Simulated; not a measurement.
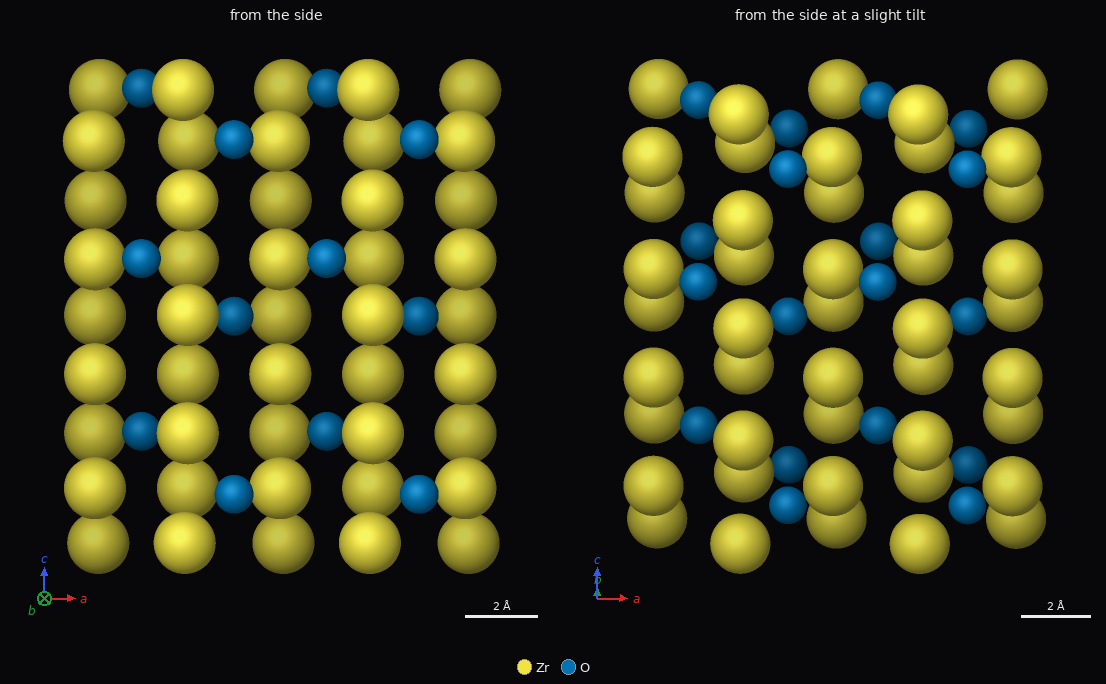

A spheres-only picture of a periodic slab, seen from the side and from the side at a slight tilt. The surface normal points up in side views; the vacuum is left out. 2×1 cells are drawn in the plane, with atoms at the edges repeated.

The cell holds 18 Zr, 6 O. The slab was cut from bulk Zr3O (P6_322).

Q: With which atoms do the two faces end?

A: The top face ends in O and Zr, the bottom face in Zr. The faces differ, so the slab can carry a dipole.

Q: What height do the atoms span?

A: About 13 Å from the lowest to the highest atom.

Q: What is the stacking of atomic planes, top to bottom?

A: Nine planes: Zr2O / Zr2O / Zr / Zr2O / Zr2O / Zr / Zr2O / Zr2O / Zr.

Q: On which plane does the slab lie?

A: (1 0 0).

Results below were computed with an electronic-structure code, DFT PBE, scalar-relativistic, plane waves, PAW; the settings were a cutoff energy of 420 eV, k-mesh 7×6×1, Gaussian smearing of 0.1 eV, no spin polarisation.

Q: Work functions?

A: 3.20 eV at the top and 3.08 eV at the bottom.

The structure was taken from a structure as deposited in the Crystallography Open Database, from which, or from its relaxed cell, a slab was cut. The atoms were relaxed in a fixed cell with DFT PBE, scalar-relativistic, plane waves, PAW.

Run time: the PBE relaxation behind this (24 atoms in its input) took 10 min on 2 threads of Intel Xeon 6975P-C (Granite Rapids), with a peak memory of 2.9 GiB. Launch command: `dft run input.yaml --threads 2 --pin off --max-ram 5120MiB --backend cpu --events-out ev --progress --plain --runs-dir out`. The host was shared, so the time is rough. The program was a development build.
